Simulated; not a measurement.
Single-point calculation of SrCu2B2O6 (part 1 of 2)

- system: SrCu2B2O6 (22 atoms in the cell)
- method: DFT PBE+U, scalar-relativistic, plane waves, PAW, Ueff = 4 eV on Cu d, spin-polarised

The structure derives from an entry of the Crystallography Open Database. Figures and captions count atoms from 1; the log counts them from 0 in places.

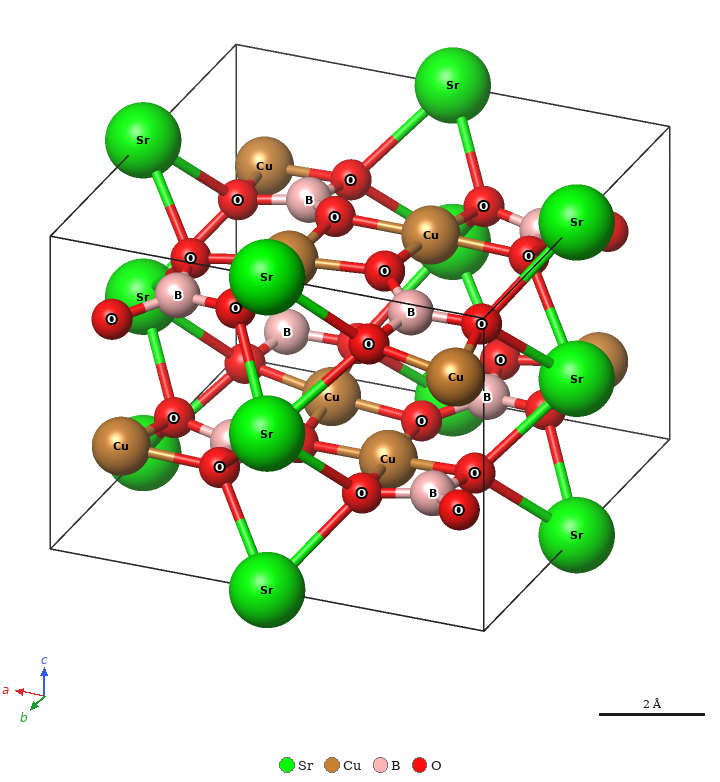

Fig. 1: The structure as given in the input (ball-and-stick view of the cell 2 times as large as that of the calculation, set on its symmetry axes, seen at an oblique angle).

### Input file
```yaml
crystal:
  lattice:
    - [-4.4953, 4.4953, 3.324]
    - [4.4953, -4.4953, 3.324]
    - [4.4953, 4.4953, -3.324]
  atoms:
    - { symbol: Sr, position: [0.5, 0.0, 0.5] }
    - { symbol: Sr, position: [0.0, 0.5, 0.5] }
    - { symbol: Cu, position: [0.40292, 0.40292, 0.22908], spin: 1.0 }
    - { symbol: Cu, position: [0.59708, 0.82616, 0.0], spin: 1.0 }
    - { symbol: Cu, position: [0.17384, 0.17384, 0.77092], spin: 1.0 }
    - { symbol: Cu, position: [0.82616, 0.59708, 0.0], spin: 1.0 }
    - { symbol: B, position: [0.5336, 0.5336, 0.5892] }
    - { symbol: B, position: [0.4664, 0.0556, 0.0] }
    - { symbol: B, position: [0.9444, 0.9444, 0.4108] }
    - { symbol: B, position: [0.0556, 0.4664, 0.0] }
    - { symbol: O, position: [0.6, 0.6, 0.801] }
    - { symbol: O, position: [0.4, 0.201, 0.0] }
    - { symbol: O, position: [0.799, 0.799, 0.199] }
    - { symbol: O, position: [0.201, 0.4, 0.0] }
    - { symbol: O, position: [0.4031, 0.5849, 0.4734] }
    - { symbol: O, position: [0.4151, 0.8885, 0.8182] }
    - { symbol: O, position: [0.1115, 0.9297, 0.5266] }
    - { symbol: O, position: [0.0703, 0.5969, 0.1818] }
    - { symbol: O, position: [0.5969, 0.0703, 0.1818] }
    - { symbol: O, position: [0.5849, 0.4031, 0.4734] }
    - { symbol: O, position: [0.8885, 0.4151, 0.8182] }
    - { symbol: O, position: [0.9297, 0.1115, 0.5266] }
basis:
  ecutwfc: 420
  ecutrho_ratio: 4
kpoints:
  mp_grid: { grid: [3, 3, 3] }
hamiltonian:
  xc: pbe
  hubbard: { sites: [{ species: Cu, l: d, u_eff: 4.0 }] }
scf:
  occupations: { method: gaussian, width: 0.05 }
output:
  forces: true
  stress: true
  eigenvalues: true
  populations: true
  hubbard: { sites: [{ species: Cu, l: d }] }
magnetization:
  spin_polarized: true
```

Command:
```bash
dft run input.yaml --threads 8 --pin off --max-ram 22528MiB --backend cpu --events-out ev --progress --plain --runs-dir out
```

### Output
```
Sr: projections on atomic orbitals take those of the free atom [Ar 3d10] 4s2 4p6 5s2, of charge +0.00 (hamiltonian.pseudopotentials.projection_atoms); the dataset's partial waves leave at most 2.8e-6 of an orbital's norm unspanned inside its sphere
Cu: projections on atomic orbitals take those of the free atom [Ne] 3s2 3p6 3d10 4s1, of charge +0.00 (hamiltonian.pseudopotentials.projection_atoms); the dataset's partial waves leave at most 2.0e-6 of an orbital's norm unspanned inside its sphere
B: projections on atomic orbitals take those of the free atom [He] 2s2 2p1, of charge +0.00 (hamiltonian.pseudopotentials.projection_atoms); the dataset's partial waves leave at most 3.0e-9 of an orbital's norm unspanned inside its sphere
O: projections on atomic orbitals take those of the free atom [He] 2s2 2p4, of charge +0.00 (hamiltonian.pseudopotentials.projection_atoms); the dataset's partial waves leave at most 1.9e-8 of an orbital's norm unspanned inside its sphere
Engine: dft, aarch64-unknown-linux-gnu
Pseudopotentials: kind: paw
Pseudopotential: Sr, paw, valence charge 10, recommended cutoff 420 eV (normal), Sr.paw
Pseudopotential: Cu, paw, valence charge 19, recommended cutoff 420 eV (normal), Cu.paw
Pseudopotential: B, paw, valence charge 3, recommended cutoff 420 eV (normal), B.paw
Pseudopotential: O, paw, valence charge 6, recommended cutoff 420 eV (normal), O.paw
Functional definition: PBE
  parameter kappa = 0.804
  parameter beta = 0.06672455060314922
  exchange = pbe_x(kappa = kappa, mu = beta*pi^2/3)
  correlation = pbe_c(beta = beta)
Crystal: 22 atoms, lattice volume = 268.682 Å³
Basis set: ecut = 420 eV, 5207 PW (Γ), exchange–correlation on 96×96×96 points (8 copies of the dense FFT grid, shifted against one another)
Bands: 114, of which v1, the nominal top of the filled ones, is band 90 counted from 1 (89 counted from 0)
Symmetry: 8 space group operations
Space group: I-42m (ITA 121), of the structure as read, at distance tolerance 6.5e-5 Å
Magnetic group: BNS 121.327 (UNI 987), of the structure as read, at distance tolerance 6.5e-5 Å
k-points: 6 of 27 (time reversal used)
Non-local potential: Sr, projectors of the file, l = 0: 3, l = 1: 2, l = 2: 2
Non-local potential: Cu, projectors of the file, l = 0: 3, l = 1: 2, l = 2: 3, l = 3: 1
Non-local potential: B, projectors of the file, l = 0: 2, l = 1: 2, l = 2: 1
Non-local potential: O, projectors of the file, l = 0: 2, l = 1: 2, l = 2: 1
PAW form: soft (Blöchl's): semilocal exchange-correlation on the pseudo side does not see the compensation charge
PAW one-centre angular grid: Sr, 110 points (default); XC on 64 Gauss nodes
PAW one-centre angular grid: Cu, 590 points (default); XC on 64 Gauss nodes
PAW one-centre angular grid: B, 110 points (default); XC on 64 Gauss nodes
PAW one-centre angular grid: O, 110 points (default); XC on 64 Gauss nodes
Initial density: superposition of atomic densities (chi_scale 0.1, normalization cell, long waves kept (reshape's long-wave potential 0.04 eV rms))
Starting moments: Σ|m| = 4 μB on 4 of 22 sites
Initial wavefunctions: pseudopotential atomic-orbital guess
Functional: x = pbe(κ = 0.804, μ = 0.2195149727645171), c = pbe(β = 0.06672455060314922)
SCF iter   1: F=—  HF=-41033.800433 eV  |F-HF|=—  |Δ(HF+E_count)|=         —  Δρ=8.74e-2 (↑3.60e-2 ↓8.74e-2)  dr2=1.87e1  dr2_m=6.27e0  M=0.727 μB ∫|m|=0.865 μB  β_m=0.30  ethr=3.10e-3  ⟨swp⟩=7.5  Hψ=6407  notcnv=0  defer=11
preconditioner: auto → Kerker (q_TF=auto, 2.552 Å⁻¹)  [metal: Δε(μ)=0.027 eV  Ē_g=13.813 eV  σ=0.050 eV  W_gap=0.29  n_scr=70 (ndim 8)  ℏωp=27.2 eV  f_vac=0.042  D(μ)=11.95/eV (n_scr^D=98)]
spin=Collinear: Kerker preconditioning applied to the charge; magnetization (m = ρ↑ − ρ↓) channel mixes plain (no charge-response kernel on spin).
SCF iter   2: F=—  HF=-41031.748504 eV  |F-HF|=—  |Δ(HF+E_count)|=    2.05e0  Δρ=3.50e-2 (↑3.32e-2 ↓3.50e-2)  dr2=8.32e0  dr2_m=1.45e0  M=1.940 μB ∫|m|=2.060 μB  β_m=0.30  ethr=3.10e-3  ⟨swp⟩=2.0  Hψ=2152  notcnv=0  defer=192
SCF iter   3: F=—  HF=-41031.330165 eV  |F-HF|=—  |Δ(HF+E_count)|=   4.18e-1  Δρ=2.28e-2 (↑2.11e-2 ↓2.28e-2)  dr2=5.24e0  dr2_m=4.87e-1  M=2.398 μB ∫|m|=2.520 μB  β_m=0.30  ethr=3.10e-3  ⟨swp⟩=2.5  Hψ=1472  notcnv=0  defer=192
SCF iter   4: F=—  HF=-41030.633765 eV  |F-HF|=—  |Δ(HF+E_count)|=   6.96e-1  Δρ=1.70e-2 (↑1.35e-2 ↓1.70e-2)  dr2=1.66e0  dr2_m=3.47e-1  M=3.694 μB ∫|m|=3.837 μB  β_m=1.00  ethr=2.91e-3  ⟨swp⟩=3.3  Hψ=2875  notcnv=0  defer=203
SCF iter   5: F=—  HF=-41030.743884 eV  |F-HF|=—  |Δ(HF+E_count)|=   1.10e-1  Δρ=9.60e-3 (↑6.51e-3 ↓9.60e-3)  dr2=8.44e-1  dr2_m=5.69e-2  M=4.000 μB ∫|m|=4.263 μB  β_m=1.00  ethr=9.25e-4  ⟨swp⟩=2.9  Hψ=1799  notcnv=0  defer=206
SCF iter   6: F=—  HF=-41030.870512 eV  |F-HF|=—  |Δ(HF+E_count)|=   1.27e-1  Δρ=4.77e-3 (↑4.71e-3 ↓4.77e-3)  dr2=2.81e-1  dr2_m=1.95e-3  M=4.000 μB ∫|m|=4.299 μB  β_m=0.30  ethr=4.69e-4  ⟨swp⟩=2.6  Hψ=1807  notcnv=0  defer=222
SCF iter   7: F=—  HF=-41031.099746 eV  |F-HF|=—  |Δ(HF+E_count)|=   2.29e-1  Δρ=6.48e-3 (↑4.05e-3 ↓6.48e-3)  dr2=1.81e-1  dr2_m=6.83e-3  M=4.000 μB ∫|m|=4.301 μB  β_m=0.30  ethr=1.56e-4  ⟨swp⟩=2.8  Hψ=2045  notcnv=0  defer=220
Mixer restart at iter 7: flushing history
spin-set hold released at iteration 7 (site moments contracting): the magnetisation degrees of freedom join the quasi-Newton model from the next iteration; the mixer history was flushed
SCF iter   8: F=—  HF=-41031.189312 eV  |F-HF|=—  |Δ(HF+E_count)|=   8.96e-2  Δρ=2.86e-3 (↑2.86e-3 ↓2.39e-3)  dr2=7.87e-2  dr2_m=7.94e-4  M=4.000 μB ∫|m|=4.314 μB  β_m=0.64  ethr=1.01e-4  ⟨swp⟩=1.6  Hψ=1447  notcnv=0  defer=219
SCF iter   9: F=—  HF=-41031.321517 eV  |F-HF|=—  |Δ(HF+E_count)|=   1.32e-1  Δρ=2.90e-3 (↑2.90e-3 ↓1.81e-3)  dr2=6.11e-2  dr2_m=1.23e-3  M=4.000 μB ∫|m|=4.328 μB  β_m=0.65  ethr=4.37e-5  ⟨swp⟩=2.0  Hψ=2268  notcnv=0  defer=219
SCF iter  10: F=—  HF=-41031.331407 eV  |F-HF|=—  |Δ(HF+E_count)|=   9.89e-3  Δρ=4.13e-3 (↑9.48e-4 ↓4.13e-3)  dr2=8.94e-2  dr2_m=7.28e-3  M=4.000 μB ∫|m|=4.340 μB  β_m=0.73  ethr=3.39e-5  ⟨swp⟩=2.0  Hψ=2358  notcnv=0  defer=220
SCF iter  11: F=—  HF=-41031.318170 eV  |F-HF|=—  |Δ(HF+E_count)|=   1.32e-2  Δρ=5.58e-4 (↑5.53e-4 ↓5.58e-4)  dr2=1.91e-2  dr2_m=1.87e-5  M=4.000 μB ∫|m|=4.331 μB  β_m=0.86  ethr=3.39e-5  ⟨swp⟩=2.0  Hψ=2124  notcnv=0  defer=222
SCF iter  12: F=—  HF=-41031.315950 eV  |F-HF|=—  |Δ(HF+E_count)|=   2.22e-3  Δρ=1.13e-3 (↑4.49e-4 ↓1.13e-3)  dr2=7.88e-3  dr2_m=6.17e-4  M=4.000 μB ∫|m|=4.330 μB  β_m=0.93  ethr=1.06e-5  ⟨swp⟩=2.1  Hψ=1614  notcnv=0  defer=222
SCF iter  13: F=—  HF=-41031.314950 eV  |F-HF|=—  |Δ(HF+E_count)|=   1.00e-3  Δρ=3.10e-4 (↑2.66e-4 ↓3.10e-4)  dr2=1.80e-3  dr2_m=2.35e-5  M=4.000 μB ∫|m|=4.332 μB  β_m=0.94  ethr=4.38e-6  ⟨swp⟩=2.0  Hψ=1857  notcnv=0  defer=222
SCF iter  14: F=—  HF=-41031.314724 eV  |F-HF|=—  |Δ(HF+E_count)|=   2.26e-4  Δρ=3.02e-4 (↑1.43e-4 ↓3.02e-4)  dr2=4.11e-4  dr2_m=3.26e-5  M=4.000 μB ∫|m|=4.333 μB  β_m=0.97  ethr=1.00e-6  ⟨swp⟩=2.0  Hψ=1807  notcnv=0  defer=222
SCF iter  15: F=—  HF=-41031.314766 eV  |F-HF|=—  |Δ(HF+E_count)|=   4.23e-5  Δρ=1.33e-4 (↑1.13e-4 ↓1.33e-4)  dr2=1.40e-4  dr2_m=1.01e-6  M=4.000 μB ∫|m|=4.333 μB  β_m=0.86  ethr=2.29e-7  ⟨swp⟩=2.0  Hψ=2041  notcnv=0  defer=222
SCF iter  16: F=—  HF=-41031.314764 eV  |F-HF|=—  |Δ(HF+E_count)|=   1.67e-6  Δρ=4.86e-5 (↑2.56e-5 ↓4.86e-5)  dr2=2.19e-5  dr2_m=7.28e-7  M=4.000 μB ∫|m|=4.333 μB  β_m=0.93  ethr=7.76e-8  ⟨swp⟩=2.0  Hψ=1986  notcnv=0  defer=222
SCF iter  17: F=—  HF=-41031.314748 eV  |F-HF|=—  |Δ(HF+E_count)|=   1.69e-5  Δρ=1.75e-5 (↑1.75e-5 ↓1.21e-5)  dr2=5.03e-6  dr2_m=4.66e-8  M=4.000 μB ∫|m|=4.333 μB  β_m=0.90  ethr=1.22e-8  ⟨swp⟩=2.0  Hψ=1810  notcnv=0  defer=222
SCF iter  18: F=—  HF=-41031.314749 eV  |F-HF|=—  |Δ(HF+E_count)|=   1.46e-6  Δρ=2.02e-5 (↑6.86e-6 ↓2.02e-5)  dr2=2.04e-6  dr2_m=1.45e-7  M=4.000 μB ∫|m|=4.333 μB  β_m=0.95  ethr=2.80e-9  ⟨swp⟩=2.0  Hψ=1782  notcnv=0  defer=222
SCF iter  19: F=—  HF=-41031.314749 eV  |F-HF|=—  |Δ(HF+E_count)|=   2.67e-8  Δρ=4.28e-6 (↑3.50e-6 ↓4.28e-6)  dr2=3.83e-7  dr2_m=1.30e-9  M=4.000 μB ∫|m|=4.333 μB  β_m=0.97  ethr=1.14e-9  ⟨swp⟩=2.0  Hψ=1793  notcnv=0  defer=222
SCF iter  20: F=-41031.314749 eV  HF=-41031.314749 eV  |F-HF|=3.61e-8  |Δ(HF+E_count)|=   8.56e-9  Δρ=3.82e-6 (↑1.44e-6 ↓3.82e-6)  dr2=8.83e-8  dr2_m=4.89e-9  M=4.000 μB ∫|m|=4.333 μB  ethr=5.56e-11  ⟨swp⟩=12.7  Hψ=7487  notcnv=0
SCF 1 converged in 20 iterations: F = -41031.314749 eV  dr2 = 8.83e-8
  greatest PAW one-centre occupation: 1.000 electrons in one spin orbital (limit 2), on the Cu atom at site 5 (counted from 0), in its partial waves of l = 0
```

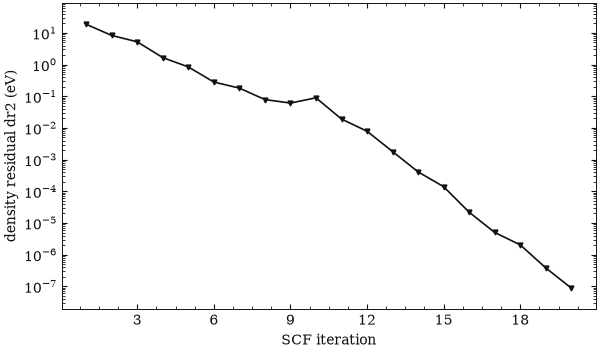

Fig. 2: Convergence of the self-consistent field: density residual dr2 against the SCF iteration. The residual falls almost steadily, with no more than small rises.

```
SCF converged after 20 iterations
Magnetization: 4.0000 μB (92.0000 up, 88.0000 down)
Absolute magnetization: 4.2791 μB (∫|ρ↑−ρ↓|, with the PAW one-centre terms)
Spin contamination: 0.0043 ħ² per cell (⟨S²⟩ above its minimum at these occupations)
Per-site moments (μB) at R_I (Å): [(0.0037811166702100365, 1.0696399683757727), (0.003781116670210232, 1.0696399683757727), (0.6297474629707254, 0.796444625962257), (0.6297474629707256, 0.7964446259622567), (0.6297474629707255, 0.796444625962257), (0.6297474629707245, 0.7964446259622567), (0.0004844878167800921, 0.5658866737073476), (0.0004844878167800004, 0.565886673707347), (0.00048448781678007936, 0.5658866737073474), (0.0004844878167801189, 0.565886673707347), (0.09305878576720049, 0.5658866737073476), (0.09305878576720031, 0.565886673707347), (0.09305878576720028, 0.5658866737073474), (0.09305878576720039, 0.565886673707347), (0.08458076483690898, 0.5674743577328152), (0.08458076483690902, 0.5674743577328155), (0.0845807648369089, 0.5674743577328153), (0.0845807648369089, 0.5674743577328155), (0.08458076483690899, 0.5674743577328155), (0.08458076483690889, 0.5674743577328152), (0.084580764836909, 0.5674743577328155), (0.08458076483690898, 0.5674743577328153)]
Free energy (F): -41031.314749 eV
Harris-Foulkes:  -41031.314749 eV  (|F-HF|=3.61e-8)
Internal energy: -41031.314749 eV  (E = F + TS)
E sigma→0 (E₀):  -41031.314749 eV
Fermi energy:    7.322632 eV
--- Per-component energies (eV) ---
  E_band       = -2547.855131
  E_kinetic    = 3993.533723
  E_local      = -30685.870861  (includes V_loc(G=0)·N_el)
  E_nonlocal   = 2592.157443
  E_hartree    = 13001.012825
  E_xc         = -1714.735270
  E_vxc        = -2062.627988  (∫ρ·V_xc dr)
  E_hubbard    = 2.410489  (on-site DFT+U / exact-exchange correction)
  E_vhub       = -70.008102  (the Hubbard potential's part of the band-sum identity)
  E_paw        = -14250.182743  (= ΣΔE_a)
  E_vpaw       = -2317.056705  (= ΣTr[D̂ρ^β])
  E_aug_tail   = 0.031405  (compensation charges beyond the density's cutoff)
  E_ewald      = -13969.671760
  E_smearing   = -0.000000  (= −TS)
  E_closure    = -0.000000  (closes the sum)
  Σ components = -41031.314749   (vs F -41031.314749, Δ=0.00e0)
--- Forces (eV/Å), atoms counted from 1 ---
  atom   1  Sr    -0.00000000    -0.00000000     0.00000000
  atom   2  Sr    -0.00000000     0.00000000     0.00000000
  atom   3  Cu    -0.12747739    -0.12747739    -0.03276847
  atom   4  Cu    -0.12747739     0.12747739     0.03276847
  atom   5  Cu     0.12747739     0.12747739    -0.03276847
  atom   6  Cu     0.12747739    -0.12747739     0.03276847
  atom   7  B      0.34093002     0.34093002    -0.04294197
  atom   8  B      0.34093002    -0.34093002     0.04294197
  atom   9  B     -0.34093002    -0.34093002    -0.04294197
  atom  10  B     -0.34093002     0.34093002     0.04294197
  atom  11  O     -0.23684236    -0.23684236     0.00192469
  atom  12  O     -0.23684236     0.23684236    -0.00192469
  atom  13  O      0.23684236     0.23684236     0.00192469
  atom  14  O      0.23684236    -0.23684236    -0.00192469
  atom  15  O      0.33656054    -0.34154450     0.00762177
  atom  16  O     -0.34154450    -0.33656054    -0.00762177
  atom  17  O     -0.33656054     0.34154450     0.00762177
  atom  18  O      0.34154450     0.33656054    -0.00762177
  atom  19  O      0.33656054     0.34154450    -0.00762177
  atom  20  O     -0.34154450     0.33656054     0.00762177
  atom  21  O     -0.33656054    -0.34154450    -0.00762177
  atom  22  O      0.34154450    -0.33656054     0.00762177
  max |Σ_I F_I| component: 2.22e-16 eV/Å
--- Stress (GPa, compression-positive) ---
        5.819063       0.000000      -0.000000
        0.000000       5.819063      -0.000000
       -0.000000      -0.000000       2.812937
  P = ⅓ Tr σ = 4.8170 GPa (48.170 kbar)
--- Band table (eV; the first three rows and the last of 12) ---
```

Time and hardware: the PBE+U single point behind this (22 atoms in its input) took 14 s of wall time on 8 threads of Arm Neoverse V1, with a peak memory of 1.5 GiB. The host was shared, so the time is rough. The program was a development build.
